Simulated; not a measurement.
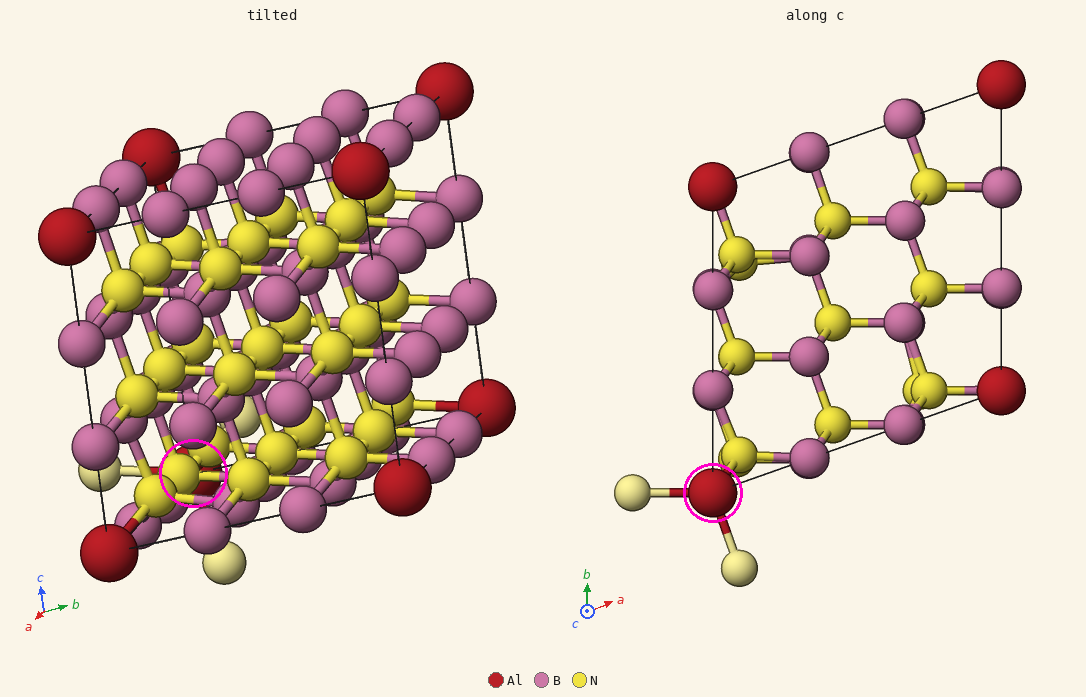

View slightly off an axis and along the c axis, drawn as a ball-and-stick model. The simulation cell is outlined; an atom on or near a face, edge or corner is repeated at each equivalent position. The neighbours of the ringed atom that lie outside the box are added in fainter colours.

Sticks mark Al–N up to 2.50 Å, B–N up to 1.80 Å (cut-off distances).

The composition is AlB₂₆N₂₇.

Question: What are the neighbours of B?

Answer: Four N in a tetrahedral arrangement.

Question: Does the bonding give isolated units, chains, sheets or a framework?

Answer: The bonds build a three-dimensional framework.

The cell started as a structure as deposited in the Crystallography Open Database, repeated into a supercell with a point defect put in. The atoms were relaxed in a fixed cell with DFT, PBE, plane-wave PAW, scalar-relativistic, frozen cores.

At this level of theory the cell isn't at rest (compressed, at 13 GPa), so its distances can differ from those at equilibrium, the more so the softer the solid.

Run time: the run behind this (54 atoms in its input) took 28 s on 4 threads of AMD EPYC 9R14 (Zen 4), with a peak memory of 1.6 GiB. The command was `dft run input.yaml --threads 4 --pin off --max-ram 8192MiB --backend cpu --events-out ev --progress --plain --runs-dir out`. The host was shared, and the program was a development build.
